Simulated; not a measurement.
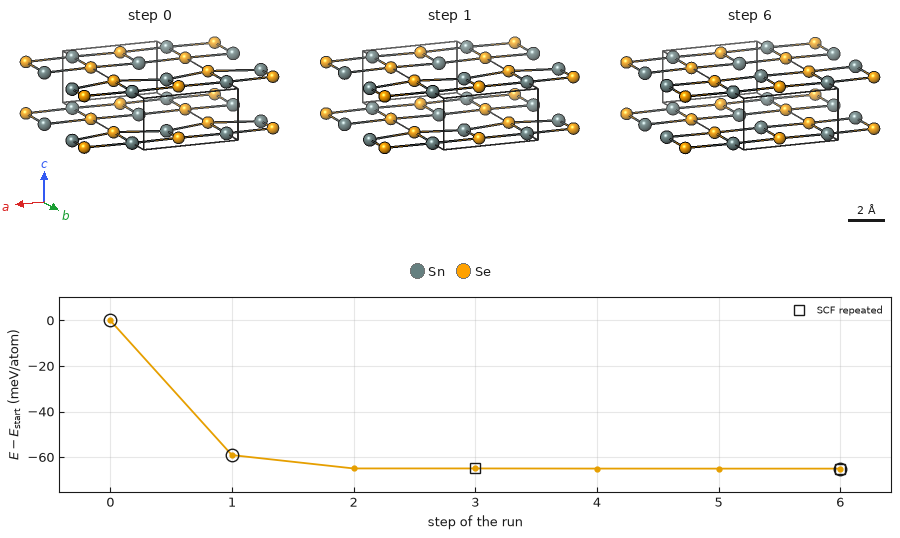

Frames of a relaxation of crystalline SnSe (set up in P1), marked on the history of the run. Style: ball-and-stick. Shown: the cell of the calculation, from a free direction.

All numbers below come from DFT LDA, scalar-relativistic, plane waves, PAW. Settings: plane-wave cutoff 420 eV; k-point mesh 6 × 4 × 12; occupations gaussian; smearing width 0.15 eV; no spin polarisation; atoms relaxed in a fixed cell; force threshold 0.01 eV/Å; at most 80 steps.

Describe the path.

Answer. The energy falls by 65.0 meV per atom in 4 accepted moves (6 points after the start). The largest force component goes from 3.3 to 0.00076 eV/Å. 2 steps only repeated the SCF at the same geometry. The largest move is that of a Sn atom, 0.39 Å roughly along [3 −2 3]. Largest moves by element: Sn 0.39 Å, Se 0.07 Å. The cell doesn't change. Near-neighbour distances that change, for instance: Se–Sn 2.375 → 2.685 Å, Se–Sn 3.133 → 2.869 Å, Se–Sn 2.627 → 2.866 Å. Bond angles that change, for instance: Se–Sn–Se 100.7° → 87.9°, Se–Sn–Se 168.6° → 175.8°, Sn–Se–Sn 168.6° → 175.8°. The space group (tolerance 0.01 Å) goes from P1 (No. 1) to Pbam (No. 55). From step 0 to 1: a Sn atom moves most (0.19 Å), energy −59.1 meV per atom. From step 1 to 6: a Sn atom moves most (0.23 Å), energy −5.9 meV per atom.

```
step  E − E(0), meV/atom  largest force component, eV/Å                         note
   0                0.00                         3.3267                             
   1              -59.10                         0.5115                             
   2              -64.97                         0.0217                             
   3              -64.97                         0.0223  same geometry, SCF repeated
   4              -65.03                         0.0165                             
   5              -65.05                         0.0007                             
   6              -65.05                         0.0008  same geometry, SCF repeated
```

Limits of the set-up: without a dispersion correction the spacing of layers or molecules that only dispersion holds together is unreliable.

Cost: the LDA relaxation behind this (8 atoms in its input) took 5.9 min (wall time) on 2 threads of virtual AMD Turin (Zen 5), with a peak memory of 1.6 GiB. Command: `dft run input.yaml --threads 2 --pin off --max-ram 5120MiB --backend cpu --events-out ev --progress --plain --runs-dir out`. The host was shared, so the time is rough. The program was a development build.
